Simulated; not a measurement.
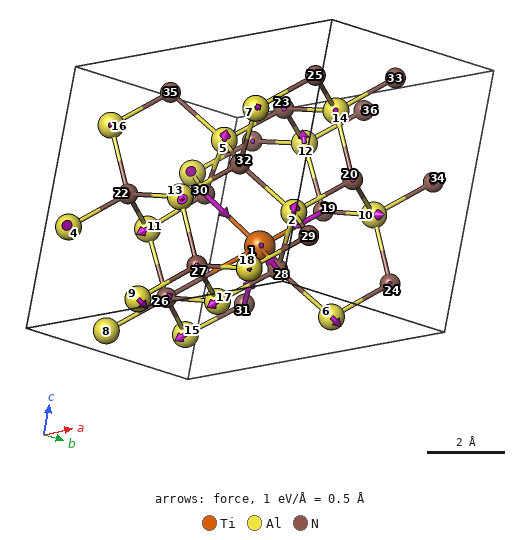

Starting geometry of a defect cell of composition TiAl₁₇N₁₈ (cell charge +1) with the computed forces as purple arrows. The picture is a ball-and-stick view of the cell of the calculation, seen from a free direction.

These are results of DFT PBE, scalar-relativistic, plane waves, PAW, not measurements. Settings: plane-wave cutoff 420 eV; k-point mesh 2 × 2 × 2; occupations gaussian; smearing width 0.02 eV; mesh shifted by (0.5, 0.5, 0.5); no spin polarisation; atoms relaxed in a fixed cell; force threshold 0.03 eV/Å; at most 40 steps.

Is this structure relaxed? If not, where do the atoms go?

Answer. It isn't relaxed: the largest force vector, on an N atom, is 1.98 eV/Å. The atoms end up moving mostly along the starting forces (cosine between the two patterns 0.92). The atom that moves furthest is an N atom (0.078 Å along [−1 −1 −1]). By element the largest moves are N 0.078 Å, Ti 0.031 Å, Al 0.020 Å. The cell stays as it was. Some distances before and after: N–Ti 2.044 → 1.935 Å, N–Ti 1.990 → 1.923 Å, Al–N 1.889 → 1.931 Å, N–Ti 3.006 → 3.045 Å. Among the angles between lasting bonds that change: Ti–N–Al 104.1° → 106.7°, N–Al–N 109.0° → 106.9°. Over 3 geometry steps the energy falls by 0.383 eV per cell of the calculation. The largest force component goes from 2 to 0.03 eV/Å.

Limits of the set-up: the periodic images lie only 7.4 Å apart, so the values are limited by the cell's size; the cell is charged, on a uniform background, and energies carry no finite-size correction.

The PBE relaxation behind this (36 atoms in its input) needed 6.1 s of wall time on 8 threads of Intel Xeon Platinum 8488C (Sapphire Rapids), with a peak memory of 0.85 GiB. Launch command: `dft run input.yaml --threads 8 --pin off --max-ram 16384MiB --backend cpu --events-out ev --progress --plain --runs-dir out`. The host was shared, so the time is rough. The program was a development build.
